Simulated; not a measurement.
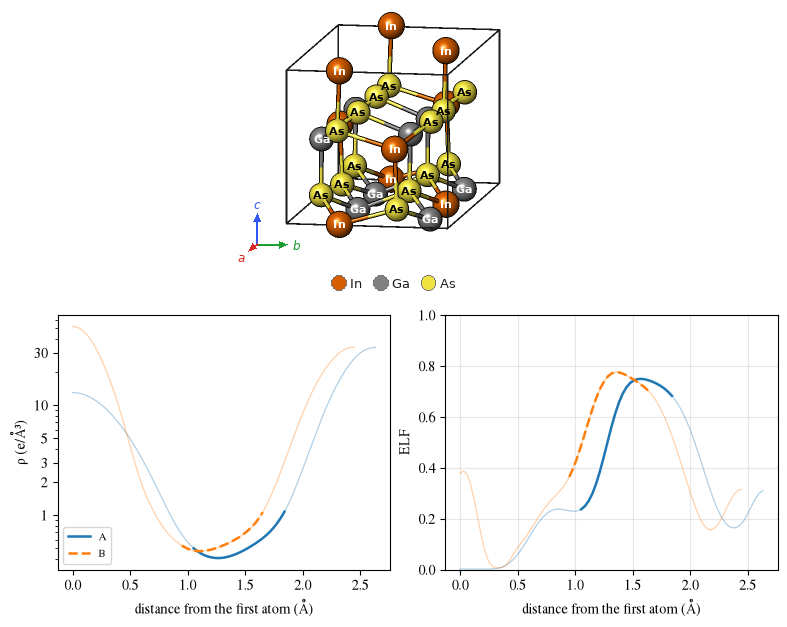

The picture shows: InGa₂As₃. Valence electron density and ELF along straight lines between neighbouring atoms. Thin, pale parts lie inside the atomic spheres. The structure is drawn too.

Space group Cmc2₁.

Theory: DFT PBEsol, scalar-relativistic, plane waves, PAW.

In a PAW calculation such maps are meaningful between the atoms, not at the nuclei.

Q: Which curve belongs to which contact (Ga–As and In–As)? The first atom named is at distance zero.

A: Curve A: In–As (2.63 Å): ρ at the midpoint is about 0.41 e/Å³; the ELF peaks at about 0.75 between the atoms. Curve B: Ga–As (2.45 Å): the density is about 0.49 e/Å³ at the midpoint; the ELF peaks at about 0.80 between the atoms: a shared electron pair.

Timing: the PBEsol cell relaxation behind this (12 atoms in its input) took 6.4 min of wall time on 2 threads of AMD EPYC 7R43 (Zen 3), with a peak memory of 1.4 GiB. The host was shared with other jobs. The program was a development build.
